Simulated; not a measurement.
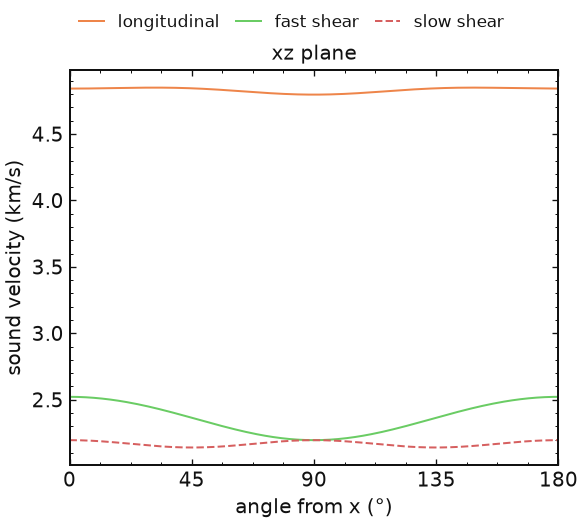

The plot gives the computed sound velocities against the direction of travel in the xz plane, from the elastic constants and the density for TaRu, space group P4/mmm (No. 123).

The given structure:
```xyz
2
Lattice="2.1644 -2.1644 0.0000 2.1644 2.1644 0.0000 0.0000 0.0000 3.4174" Properties=species:S:1:pos:R:3 pbc="T T T"
Ta    2.1644    0.0000    1.7087
Ru    0.0000    0.0000    0.0000
```

How it was computed, with an electronic-structure code: elastic stress-strain coefficients at zero temperature from small strains of the given cell, Voigt order xx yy zz yz xz xy, Cartesian axes of the cell vectors; plane waves with PAW datasets, Γ-centred k mesh. Level: PBE, no spin polarisation.

| setting | value |
| --- | --- |
| wave cutoff | 420 eV |
| k mesh | 20×20×14 |
| occupations | Fermi–Dirac |
| smearing width | 0.15 eV |
| ions | relaxed |
| strain amplitude | 0.005 |

> How fast does sound travel along the Cartesian axes?

Along x the longitudinal wave runs at 4.84 km/s and the transverse ones at 2.52 and 2.20 km/s; along y the longitudinal wave runs at 4.84 km/s and the transverse ones at 2.52 and 2.20 km/s; along z the longitudinal wave runs at 4.80 km/s and the transverse ones at 2.20 and 2.20 km/s; along x + y they run at 5.02, 2.20 and 2.15 km/s (density 14.6 g/cm³).

Caveats: metal sensitive to the k mesh; structure snapped to symmetry.

Timing: the PBE elastic-constant run behind this (2 atoms in its input) took 8.2 min (wall time) on one thread of Intel Xeon at 2.7 GHz, with a peak memory of 1.1 GiB. Command: `dft run input.yaml --threads 1 --pin off --max-ram 2560MiB --backend cpu --events-out ev --progress --plain --runs-dir out`. The host was shared, so the time is rough. The program was a development build.
